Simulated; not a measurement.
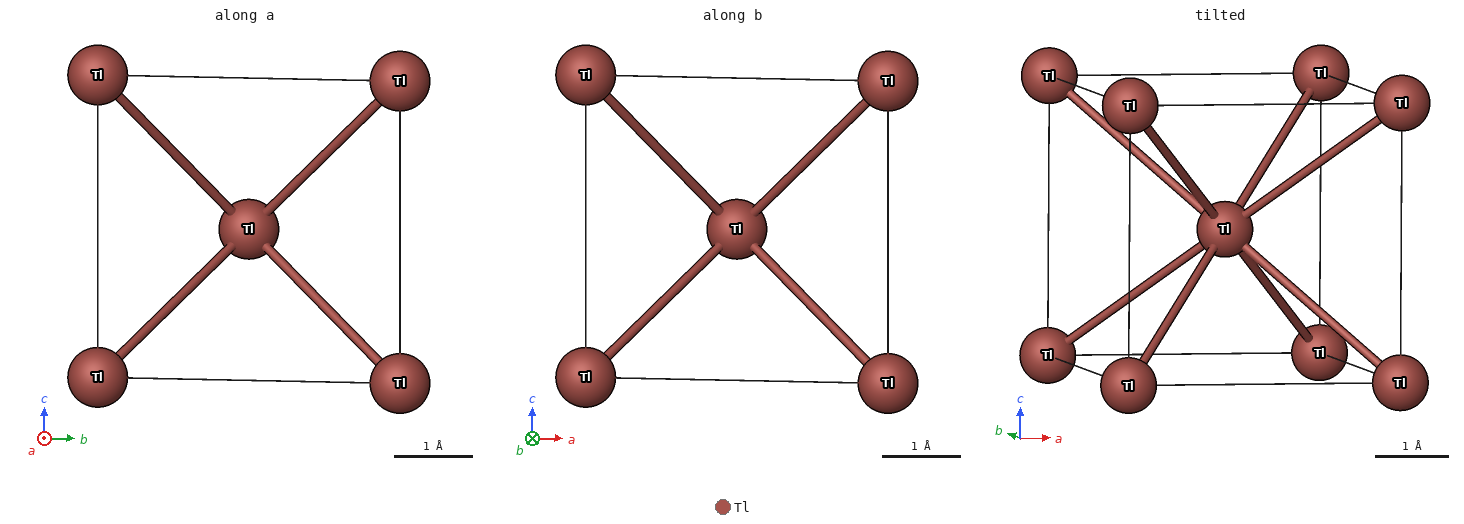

The figure gives a ball-and-stick picture of the atoms, viewed along the a axis, along the b axis and slightly off an axis. The drawn cell (a repeat of the simulation cell) is drawn as a box.

The lattice constants are a = 3.882 Å, b = 3.882 Å, c = 3.882 Å, α = 91.14°, β = 91.14°, γ = 91.14°.

> How many atoms count towards one cell?

2 (thallium), counting shared atoms by their share.

> To which atoms is each Tl bonded?

Eight Tl in a cubic arrangement at about 3.3 to 3.4 Å.

> What is the topology of the bonding, in broad terms?

The bonds build a three-dimensional framework.

> What structure would it have without the distortion?

Strictly the space group is R-3m (No. 166, within 0.01 Å). It is a distorted form of a body-centred cubic structure, space group Im-3m (No. 229) within 0.25 Å: body-centred cubic (W type).

The structure was taken from a structure as deposited in the Crystallography Open Database. The cell was then strained or its atoms displaced on purpose. It was run through an electronic-structure code as a DFT input.

Cost: the run behind this took 5.2 s (wall time) on one thread of Arm Neoverse V2, with a peak memory of 0.39 GiB. The command was `dft run input.yaml --threads 1 --pin off --max-ram 3072MiB --backend cpu --events-out ev --progress --plain --runs-dir out`. The host was shared, and the program was a development build.
